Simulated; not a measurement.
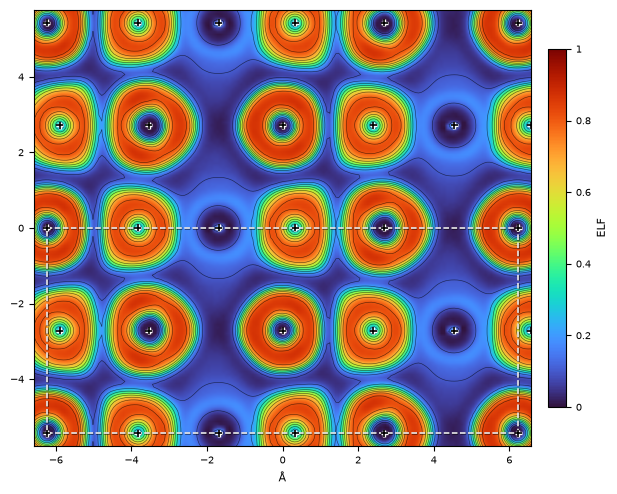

The ELF on a plane through atoms (crosses mark nuclei in the plane).

The calculation used DFT PBEsol, scalar-relativistic, plane waves, PAW.

Candidates:
A. BiClO, a = 3.88 Å, b = 3.88 Å, c = 7.36 Å, α = 90.00°, β = 90.00°, γ = 90.00°. Space group P4/nmm.
B. SrLaGaO$_{4}$, a = 3.84 Å, b = 3.84 Å, c = 12.47 Å, α = 90.00°, β = 90.00°, γ = 90.00°. Space group I4mm; a cell that goes back to a database of computed crystals (as listed there, or changed since), not necessarily the ambient phase.

**Which candidate gave the map?**

Candidate B: SrLaGaO$_{4}$ on the (11̄0) plane of the conventional cell, which holds Sr, La, Ga and O. La–O (2.36 Å): the ELF is about 0.25 at the midpoint (a closed-shell, largely ionic contact). Sr–O (2.40 Å): the ELF peaks at about 0.80 in the valence shell of O, 0.6 Å from its nucleus, and drops to about 0.10 between the two atoms (a largely ionic contact).

Run times: of two timed runs behind this (PBEsol cell relaxation; inputs of 6 to 7 atoms), the shorter took 24 s of wall time and the longer 2.2 min, on 2 to 4 threads of Arm Neoverse V1 or Arm Neoverse V2. The hosts were shared with other jobs. The program was a development build.
